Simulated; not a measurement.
Input structure:

```cif
data_structure
_symmetry_space_group_name_H-M 'P 1'
_symmetry_Int_Tables_number 1
_cell_length_a 3.1458
_cell_length_b 3.1458
_cell_length_c 15.7993
_cell_angle_alpha 90.000
_cell_angle_beta 90.000
_cell_angle_gamma 120.000
_cell_volume 135.40
loop_
_atom_site_label
_atom_site_type_symbol
_atom_site_fract_x
_atom_site_fract_y
_atom_site_fract_z
_atom_site_occupancy
S1 S 0.33333 0.66667 0.40085 1
S2 S 0.33333 0.66667 0.59915 1
W1 W 0.00000 0.00000 0.50000 1
```

Describe what this structure looks like.

Answer. The structure is one of WS2. One cell contains 1 W, 2 S, 3 atoms in all. Each S atom is coordinated by three W in a trigonal pyramidal arrangement at 2.40 Å. The coordination shell of W holds six S in a trigonal prismatic arrangement at 2.40 Å. Some metal-metal contacts may not be counted. The contacts within bonding distance build WS2 layers parallel to (001).

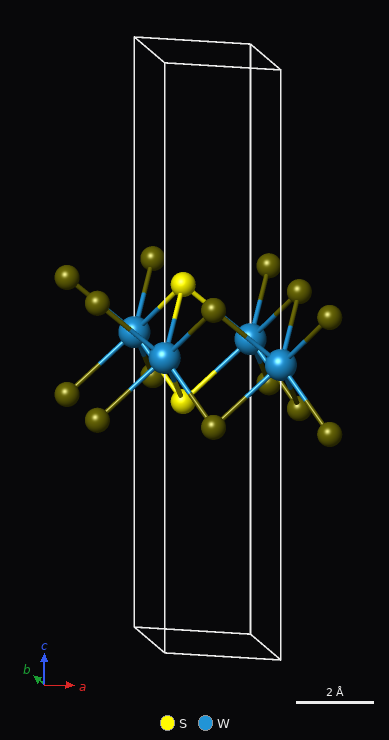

View slightly off an axis, drawn as a ball-and-stick model. The edges of the simulation cell are marked. Outside the box, the atoms bonded to those within are drawn, in fainter colours.

Its origin is a structure listed in the Materials Project, with elements exchanged, so it need not be a known form of the compound. Earlier steps of the study may have refined or changed the cell and positions. The program was used for an electronic-structure calculation on it.

The run behind this (3 atoms in its input, 3 SCF iterations) took 13 s (wall time) on one thread of Arm Neoverse V1, with a peak memory of 0.37 GiB. Launch command: `dft run input.yaml --threads 1 --pin off --max-ram 2560MiB --backend cpu --events-out ev --progress --plain --runs-dir out`. The host was shared with other jobs. The program was a development build.
